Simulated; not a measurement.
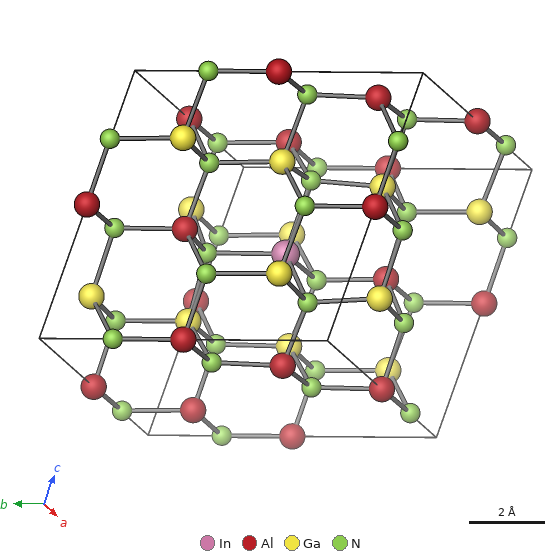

Crystal structure, ball-and-stick style, seen from a general direction. Atoms at the boundary of the supercell (the box) are drawn once for each face, edge or corner they touch. The host is AlGaN2, in a cell of 32 sites, and the cell is neutral.

**What kind of defect was put in?**

Indium on an aluminium site (a substitutional impurity). It is bonded to four N in a tetrahedral arrangement at about 2.1 Å.

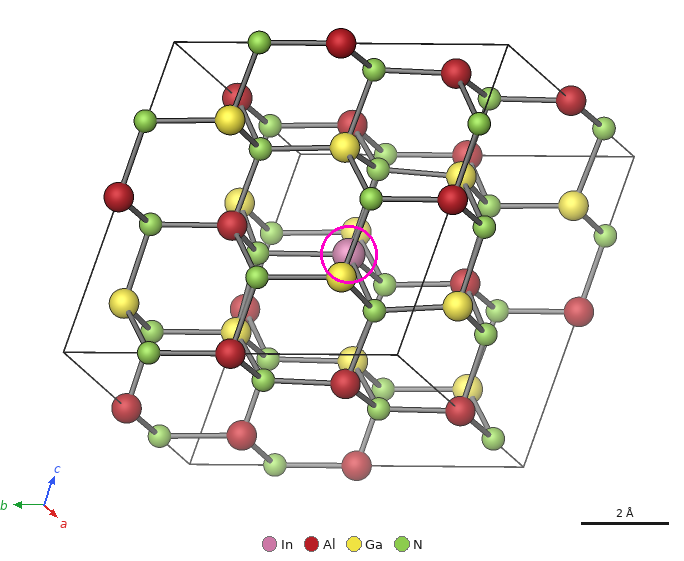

The same cell with a ring at the defect's site.

The atoms were relaxed in the host's cell with DFT PBE, scalar-relativistic, plane waves, PAW.

Timing: the PBE relaxation behind this (32 atoms in its input) took 81 s of wall time on 4 threads of Arm Neoverse N1, with a peak memory of 1.1 GiB. The machine was shared, and the program was a development build.
